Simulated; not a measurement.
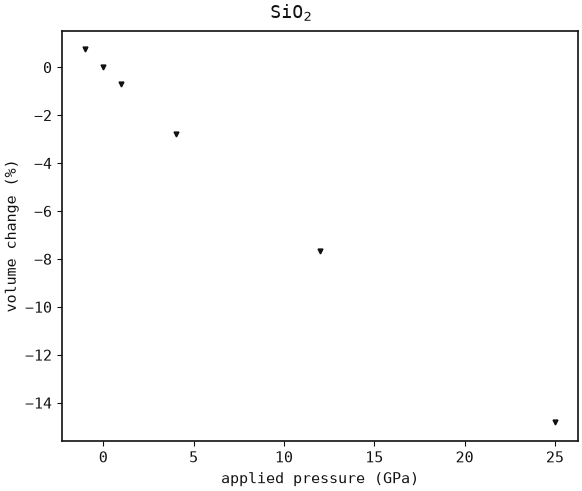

The picture above shows the volume change against applied pressure for SiO₂, space group I4/mmm (No. 139).

Structure:
```
Si O
1.0
    -4.45530    4.45530    2.60740
     4.45530   -4.45530    2.60740
     4.45530    4.45530   -2.60740
Si O
4 8
Direct
  0.17690 0.17690 0.35390
  0.82310 0.17690 0.00000
  0.17690 0.82310 0.00000
  0.82310 0.82310 0.64610
  0.50000 0.50000 0.50000
  0.00000 0.50000 0.00000
  0.50000 0.00000 0.00000
  0.00000 0.00000 0.50000
  0.00000 0.20890 0.20890
  0.79110 0.00000 0.79110
  0.20890 0.00000 0.20890
  0.00000 0.79110 0.79110
```

Computed with an electronic-structure code: volume, enthalpy and cell of a crystal along a series of hydrostatic pressures at zero temperature, keeping its symmetry; changes are against the given cell; the k mesh follows the cell and the gap; plane waves with PAW datasets, Γ-centred k mesh. Level: LDA, no spin polarisation.

wave cutoff 420 eV; occupations Gaussian; k mesh at zero pressure 6×6×6; smearing width at zero pressure 0.02 eV.

How does the volume change vary with applied pressure?

Answer. It falls from 0.74 % at applied pressure −1 GPa to −14.82 % at 25 GPa.

Cost: 6 timed runs behind this (inputs of 12 atoms) needed 25 to 63 s of wall time each (median 35 s), on 2 threads of Arm Neoverse V2 or Intel Xeon Platinum 8488C (Sapphire Rapids). For example: LDA cell relaxation, 63 s. The hosts were shared with other jobs. The program was a development build.
